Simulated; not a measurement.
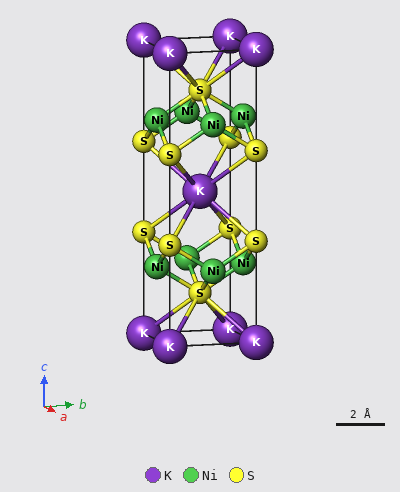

*The input geometry (ball-and-stick view of the cell 2 times as large as that of the calculation, set on its symmetry axes, seen slightly off an axis). An atom can appear more than once, as a periodic image.*

**Single-point calculation, with input and output: KNi2S2**

The run: single-point calculation of KNi2S2 (5 atoms in the cell). Method and program: DFT, PBE, plane waves, PAW, spin-polarised.

The structure derives from an entry of the Crystallography Open Database. Some settings of this run were made unusual or wrong on purpose.

### Input file
```yaml
crystal:
  lattice:
    - [-1.913394502069, 1.913394502069, 6.295078040827]
    - [1.913394502069, -1.913394502069, 6.295078040827]
    - [1.913394502069, 1.913394502069, -6.295078040827]
  atoms:
    - { symbol: K, position: [4.360810800963e-19, 4.360810800963e-19, 1.568612676596e-33] }
    - { symbol: Ni, position: [0.75, 0.25, 0.5], spin: 2.0 }
    - { symbol: Ni, position: [0.25, 0.75, 0.5], spin: 2.0 }
    - { symbol: S, position: [0.3454286509642, 0.3454286509642, -1.090100507797e-33] }
    - { symbol: S, position: [0.6545713490358, 0.6545713490358, -7.090841268982e-34] }
basis:
  ecutwfc: 420
  ecutrho_ratio: 4
kpoints:
  mp_grid: { grid: [8, 8, 8] }
hamiltonian:
  xc: pbe
scf:
  occupations: { method: gaussian, width: 0.05 }
  max_iter: 60
output:
  forces: true
  stress: true
magnetization:
  spin_polarized: true
  initial_magnetization: 1
```

Launch command:
```bash
dft run input.yaml --threads 4 --pin off --max-ram 8192MiB --backend cpu --events-out ev --progress --plain --runs-dir out
```

### The program's output
```
basis.fft_grid_basis auto: the FFT boxes are laid along the combinations [[1, 0, 1], [0, 1, 1], [0, 0, 1]] of the cell's own vectors, 3.827, 3.827 and 6.852 Å long. The dense box has 27×27×48 points. Along the cell's own vectors, as sized, it would have 48×48×48, 3.16 times as many. Of the 16 symmetry operations that the crystal satisfies within crystal.symmetry.tolerance (time reversal apart; of a slab, those that keep its plane) the dense box along the cell's own vectors carries 16, and the one as laid loses 12 of those. basis.fft_grid_basis: typed keeps the cell's own vectors: state it where this run's energies or levels are differenced outside the engine with another run's, or held beside a run that keeps those vectors.
Engine: dft, aarch64-unknown-linux-gnu
Pseudopotentials: kind: paw
Pseudopotential: K, paw, valence charge 9, recommended cutoff 420 eV (normal), K.paw
Pseudopotential: Ni, paw, valence charge 18, recommended cutoff 420 eV (normal), Ni.paw
Pseudopotential: S, paw, valence charge 6, recommended cutoff 420 eV (normal), S.paw
Functional definition: PBE
  parameter kappa = 0.804
  parameter beta = 0.06672455060314922
  exchange = pbe_x(kappa = kappa, mu = beta*pi^2/3)
  correlation = pbe_c(beta = beta)
Crystal: 5 atoms, lattice volume = 92.187 Å³
Basis set: ecut = 420 eV, 1817 PW (Γ), FFT grids on a1+a3, a2+a3, a3, exchange–correlation on 54×54×96 points (8 copies of the dense FFT grid, shifted against one another)
Bands: 39, of which v1, the nominal top of the filled ones, is band 29 counted from 1 (28 counted from 0)
Symmetry: 16 space group operations
Space group: I4/mmm (ITA 139), of the structure as read, at distance tolerance 4.5e-5 Å
Magnetic group: BNS 139.531 (UNI 1191), of the structure as read, at distance tolerance 4.5e-5 Å
k-points: 59 of 512
Non-local potential: K, projectors of the file, l = 0: 3, l = 1: 2, l = 2: 2
Non-local potential: Ni, projectors of the file, l = 0: 3, l = 1: 2, l = 2: 3, l = 3: 1
Non-local potential: S, projectors of the file, l = 0: 2, l = 1: 2, l = 2: 2
PAW form: soft (Blöchl's): semilocal exchange-correlation on the pseudo side does not see the compensation charge
PAW one-centre angular grid: K, 110 points (default); XC on 64 Gauss nodes
PAW one-centre angular grid: Ni, 590 points (default); XC on 64 Gauss nodes
PAW one-centre angular grid: S, 110 points (default); XC on 64 Gauss nodes
Initial density: superposition of atomic densities (chi_scale 0.1, normalization cell, long waves kept (reshape's long-wave potential 0.06 eV rms))
Starting moments: Σ|m| = 7 μB on 5 of 5 sites
Initial wavefunctions: pseudopotential atomic-orbital guess
Functional: x = pbe(κ = 0.804, μ = 0.2195149727645171), c = pbe(β = 0.06672455060314922)
SCF iter   1: F=—  HF=-15021.029839 eV  |F-HF|=—  |Δ(HF+E_count)|=         —  Δρ=8.70e-2 (↑5.83e-2 ↓8.70e-2)  dr2=2.43e0  dr2_m=4.20e0  M=1.762 μB ∫|m|=2.037 μB  β_m=0.30  ethr=3.10e-3  ⟨swp⟩=6.5  Hψ=19778  notcnv=0  defer=53
Mixer restart at iter 1: flushing history
preconditioner: auto → Kerker (q_TF=auto, 2.518 Å⁻¹)  [metal: Δε(μ)=0.002 eV  Ē_g=10.233 eV  σ=0.050 eV  W_gap=0.02  n_scr=24 (ndim 8)  ℏωp=24.2 eV  f_vac=0.005  D(μ)=8.60/eV (n_scr^D=120)]
spin=Collinear: Kerker preconditioning applied to the charge; magnetization (m = ρ↑ − ρ↓) channel mixes plain (no charge-response kernel on spin).
SCF iter   2: F=—  HF=-15022.162629 eV  |F-HF|=—  |Δ(HF+E_count)|=    1.13e0  Δρ=7.22e-2 (↑5.00e-2 ↓7.22e-2)  dr2=1.33e0  dr2_m=3.02e0  M=1.579 μB ∫|m|=1.746 μB  β_m=0.48  ethr=3.10e-3  ⟨swp⟩=2.0  Hψ=6343  notcnv=0  defer=422
SCF iter   3: F=—  HF=-15024.349691 eV  |F-HF|=—  |Δ(HF+E_count)|=    2.19e0  Δρ=2.79e-2 (↑1.36e-2 ↓2.79e-2)  dr2=2.69e-1  dr2_m=3.51e-1  M=0.950 μB ∫|m|=0.987 μB  β_m=0.72  ethr=2.33e-3  ⟨swp⟩=2.9  Hψ=8299  notcnv=0  defer=422
SCF iter   4: F=—  HF=-15024.470691 eV  |F-HF|=—  |Δ(HF+E_count)|=   1.21e-1  Δρ=2.16e-2 (↑1.80e-2 ↓2.16e-2)  dr2=8.06e-1  dr2_m=5.74e-3  M=0.695 μB ∫|m|=0.712 μB  β_m=0.51  ethr=4.72e-4  ⟨swp⟩=3.1  Hψ=10313  notcnv=0  defer=455
SCF iter   5: F=—  HF=-15024.367659 eV  |F-HF|=—  |Δ(HF+E_count)|=   1.03e-1  Δρ=3.74e-3 (↑3.74e-3 ↓3.37e-3)  dr2=2.43e-2  dr2_m=1.66e-3  M=0.709 μB ∫|m|=0.726 μB  β_m=0.75  ethr=4.72e-4  ⟨swp⟩=2.3  Hψ=9009  notcnv=0  defer=453
SCF iter   6: F=—  HF=-15024.393580 eV  |F-HF|=—  |Δ(HF+E_count)|=   2.59e-2  Δρ=4.02e-3 (↑4.02e-3 ↓1.66e-3)  dr2=1.86e-2  dr2_m=1.64e-3  M=0.670 μB ∫|m|=0.684 μB  β_m=0.88  ethr=4.26e-5  ⟨swp⟩=2.4  Hψ=7315  notcnv=0  defer=446
SCF iter   7: F=—  HF=-15024.392969 eV  |F-HF|=—  |Δ(HF+E_count)|=   6.11e-4  Δρ=4.75e-4 (↑4.02e-4 ↓4.75e-4)  dr2=6.35e-4  dr2_m=2.15e-5  M=0.615 μB ∫|m|=0.625 μB  β_m=0.88  ethr=3.26e-5  ⟨swp⟩=2.2  Hψ=6721  notcnv=0  defer=446
SCF iter   8: F=—  HF=-15024.393307 eV  |F-HF|=—  |Δ(HF+E_count)|=   3.38e-4  Δρ=5.83e-4 (↑1.96e-4 ↓5.83e-4)  dr2=1.47e-4  dr2_m=1.11e-4  M=0.605 μB ∫|m|=0.616 μB  β_m=0.94  ethr=1.11e-6  ⟨swp⟩=2.2  Hψ=6292  notcnv=0  defer=446
SCF iter   9: F=—  HF=-15024.393367 eV  |F-HF|=—  |Δ(HF+E_count)|=   5.96e-5  Δρ=1.21e-4 (↑1.21e-4 ↓1.11e-4)  dr2=5.94e-6  dr2_m=1.01e-5  M=0.592 μB ∫|m|=0.602 μB  β_m=0.97  ethr=2.58e-7  ⟨swp⟩=2.0  Hψ=6189  notcnv=0  defer=446
SCF iter  10: F=—  HF=-15024.393377 eV  |F-HF|=—  |Δ(HF+E_count)|=   1.05e-5  Δρ=5.89e-5 (↑5.89e-5 ↓1.88e-5)  dr2=3.84e-6  dr2_m=8.27e-7  M=0.588 μB ∫|m|=0.598 μB  β_m=0.98  ethr=1.04e-8  ⟨swp⟩=2.0  Hψ=6811  notcnv=0  defer=446
SCF iter  11: F=—  HF=-15024.393378 eV  |F-HF|=—  |Δ(HF+E_count)|=   2.18e-7  Δρ=2.37e-5 (↑2.37e-5 ↓1.65e-5)  dr2=1.63e-6  dr2_m=1.53e-8  M=0.587 μB ∫|m|=0.596 μB  β_m=0.99  ethr=6.74e-9  ⟨swp⟩=1.6  Hψ=5048  notcnv=0  defer=446
SCF iter  12: F=—  HF=-15024.393378 eV  |F-HF|=—  |Δ(HF+E_count)|=   9.22e-8  Δρ=5.09e-6 (↑4.59e-6 ↓5.09e-6)  dr2=1.47e-7  dr2_m=1.04e-10  M=0.586 μB ∫|m|=0.596 μB  β_m=1.00  ethr=2.86e-9  ⟨swp⟩=1.9  Hψ=5384  notcnv=0  defer=446
SCF iter  13: F=-15024.393378 eV  HF=-15024.393378 eV  |F-HF|=1.43e-8  |Δ(HF+E_count)|=   5.52e-9  Δρ=1.85e-6 (↑1.85e-6 ↓1.37e-6)  dr2=2.27e-8  dr2_m=5.63e-10  M=0.586 μB ∫|m|=0.596 μB  ethr=1.75e-10  ⟨swp⟩=2.4  Hψ=13552  notcnv=0
SCF 1 converged in 13 iterations: F = -15024.393378 eV  dr2 = 2.27e-8
  greatest PAW one-centre occupation: 1.001 electrons in one spin orbital (limit 2), on the Ni atom at site 2 (counted from 0), in its partial waves of l = 1
```

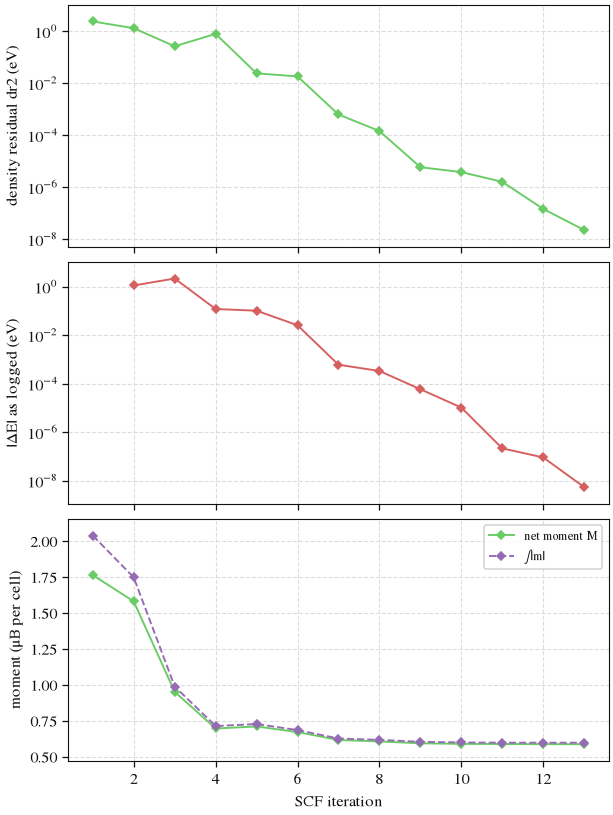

*Convergence of the self-consistent field: density residual dr2, size of the energy change and magnetic moment against the SCF iteration.*

The residual comes down, with one marked jump up, by a factor of about 3, at step 4. The net moment goes from 1.8 to 0.6 μB per cell.

```
SCF converged after 13 iterations
Magnetization: 0.5864 μB (28.7932 up, 28.2068 down)
Absolute magnetization: 0.5958 μB (∫|ρ↑−ρ↓|, with the PAW one-centre terms)
Spin contamination: 0.0010 ħ² per cell (⟨S²⟩ above its minimum at these occupations)
Per-site moments (μB) at R_I (Å): [(0.006012009669589802, 1.3748925322986036), (0.2154035867451931, 0.9319751287583915), (0.21540358674519305, 0.9319751287583915), (0.03913365390184664, 0.9319751287583916), (0.03913365390184618, 0.9319751287583915)]
Free energy (F): -15024.393378 eV
Harris-Foulkes:  -15024.393378 eV  (|F-HF|=1.43e-8)
Internal energy: -15024.386795 eV  (E = F + TS)
E sigma→0 (E₀):  -15024.390086 eV
Entropy (-TS):   -0.006583 eV (-1.317 meV/atom)
Fermi energy:    9.290284 eV
--- Per-component energies (eV) ---
  E_band       = -933.449718
  E_kinetic    = 1036.651151
  E_local      = -12521.535471  (includes V_loc(G=0)·N_el)
  E_nonlocal   = 1351.508098
  E_hartree    = 5431.803083
  E_xc         = -499.052952
  E_vxc        = -558.706954  (∫ρ·V_xc dr)
  E_paw        = -5250.602218  (= ΣΔE_a)
  E_vpaw       = -1104.980835  (= ΣTr[D̂ρ^β])
  E_aug_tail   = 0.001094  (compensation charges beyond the density's cutoff)
  E_ewald      = -4573.159581
  E_smearing   = -0.006583  (= −TS)
  E_closure    = 0.000000  (closes the sum)
  Σ components = -15024.393378   (vs F -15024.393378, Δ=0.00e0)
--- Forces (eV/Å), atoms counted from 1 ---
  atom   1  K      0.00000000     0.00000000     0.00000000
  atom   2  Ni     0.00000000     0.00000000     0.00000000
  atom   3  Ni     0.00000000    -0.00000000     0.00000000
  atom   4  S     -0.00000000    -0.00000000    -0.00563454
  atom   5  S      0.00000000     0.00000000     0.00563454
  max |Σ_I F_I| component: 3.90e-18 eV/Å
--- Stress (GPa, compression-positive) ---
       -0.133915      -0.000000       0.000000
       -0.000000      -0.133915      -0.000000
       -0.000000       0.000000      -0.151353
  P = ⅓ Tr σ = -0.1397 GPa (-1.397 kbar)
```

### What the run reported

| quantity | value |
| --- | --- |
| outcome | converged |
| space group (tolerance 0.01 Å) | I4/mmm (139) |
| electrons treated | 57 |
| free energy | −15024.3934 eV |
| Fermi energy | 9.290 eV |
| net moment of the cell | 0.59 μB |
| integrated absolute moment | 0.60 μB |
| pressure | −0.14 GPa |
| largest force (length of the vector) | 0.006 eV/Å |
| hardware | 4 threads of Arm Neoverse V2, 24 GiB of memory available, shared host |
| wall time | 8.9 s (CPU time 34 s) |
| peak memory | 0.62 GiB |

### Remarks

A setting was made wrong on purpose: a spin that needn't suit the system (`magnetization`). It hardly changed the energy here: the run converged to that of the sound run within 1 meV per atom.
